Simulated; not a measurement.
## Electronic structure of GdSi₂Rh₃ in real space

Input

```
crystal:
  lattice:
    - [-2.76627375, -4.7913266826, -3.6841905697]
    - [-2.76627375, 4.7913266826, -3.6841905697]
    - [5.5325474999, 0.0, -3.6841905697]
  atoms:
    - { symbol: Gd, position: [1.0, 0.0, 0.0], spin: 7.67 }
    - { symbol: Gd, position: [0.6666666667, 0.6666666667, 0.6666666667], spin: 7.67 }
    - { symbol: Gd, position: [0.3333333333, 0.3333333333, 0.3333333333], spin: 7.67 }
    - { symbol: Rh, position: [1.0, 0.0, 0.5] }
    - { symbol: Rh, position: [0.6666666667, 0.6666666667, 0.1666666667] }
    - { symbol: Rh, position: [0.3333333333, 0.3333333333, 0.8333333333] }
    - { symbol: Rh, position: [0.3333333333, 0.8333333333, 0.3333333333] }
    - { symbol: Rh, position: [0.0, 0.5, 0.0] }
    - { symbol: Rh, position: [0.6666666667, 0.1666666667, 0.6666666667] }
    - { symbol: Rh, position: [0.1666666667, 0.6666666667, 0.6666666667] }
    - { symbol: Rh, position: [0.8333333333, 0.3333333333, 0.3333333333] }
    - { symbol: Rh, position: [0.5, 0.0, 0.0] }
    - { symbol: Si, position: [0.3333333333, 0.6666666667, 0.0] }
    - { symbol: Si, position: [1.0, 0.3333333333, 0.6666666667] }
    - { symbol: Si, position: [0.6666666667, 1.0, 0.3333333333] }
    - { symbol: Si, position: [0.3333333333, 0.0, 0.6666666667] }
    - { symbol: Si, position: [0.0, 0.6666666667, 0.3333333333] }
    - { symbol: Si, position: [0.6666666667, 0.3333333333, 1.0] }
basis:
  ecutwfc: 420
  xc_grid: 2
kpoints:
  mp_grid: { grid: [3, 3, 3], shift: [0.0, 0.0, 0.0] }
hamiltonian:
  xc: pbe
scf:
  occupations: { method: gaussian, width: 0.05 }
  lower_state_search: "off"
output:
  forces: true
  stress: true
  eigenvalues: true
  populations: true
  hubbard: { sites: [{ species: Gd, l: f }] }
  write_density: true
  write_potential: true
  elf: true
  volumetric_format: npy
magnetization:
  spin_polarized: true
```

Run with:

```sh
dft run input.yaml --threads 8 --pin off --max-ram 14336MiB --backend cpu --events-out ev --progress --plain --runs-dir out
```

Space group P6/mmm; a structure from a database of computed crystals, not necessarily the ambient phase; spin-polarised.

The calculation used DFT PBE, scalar-relativistic, plane waves, PAW.

In a PAW calculation such maps are meaningful between the atoms, not at the nuclei.

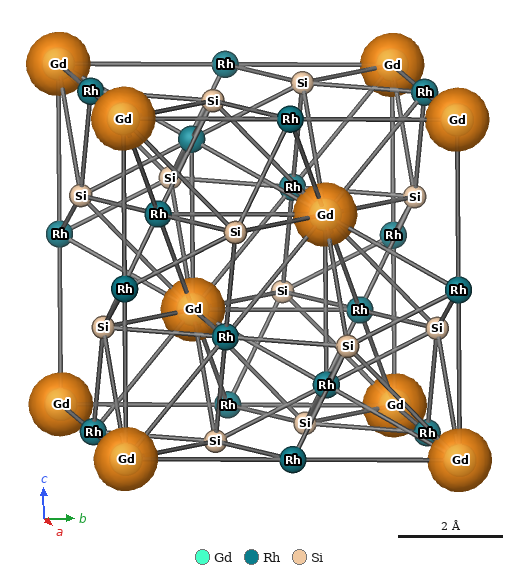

Figure 1. Isosurface of the spin density at +2 e/Å³ (orange), seen slightly off an axis. Sticks mark near contacts.

Describe the spin distribution.

The spin density sits on Gd: +7.0 μB (×3) in one cell of 18 atoms: parallel moments (a ferromagnetic arrangement) in this solution. The cell of the calculation (18 atoms) carries 21.3 μB of net spin moment.

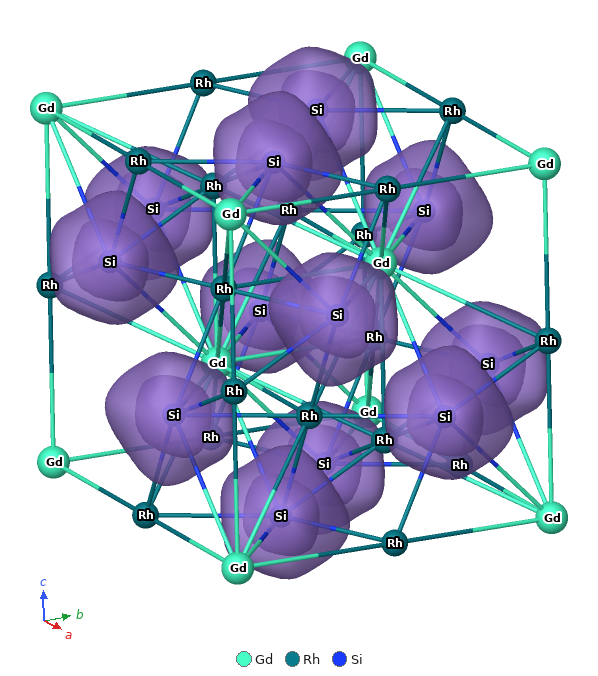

Figure 2. Isosurface of the electron localisation function at 0.55 (purple), seen at an oblique angle. Core shells and regions of very low density are left out. Sticks mark near contacts.

Where are the electrons localised?

At this value the surface marks out six regions wrapped around Si (the valence shell of each), counted in one cell of 18 atoms. Regions shared between cells count once.


Si–Rh (2.44 Å): the ELF peaks at about 0.65 in the valence shell of Si, 0.9 Å from its nucleus, and is about 0.40 at the midpoint. Gd–Si (3.19 Å): the ELF peaks at about 0.55 in the valence shell of Si, 1.0 Å from its nucleus, and drops to about 0.05 between the two atoms: no localised pair shows between them.

Does the calculation give a band gap?

It has no gap at the Fermi level in this calculation.

Time and hardware: the PBE single point behind this (18 atoms in its input) took 15 s of wall time on 8 threads of Arm Neoverse V2, with a peak memory of 1.8 GiB. The host was shared, and the program was a development build.
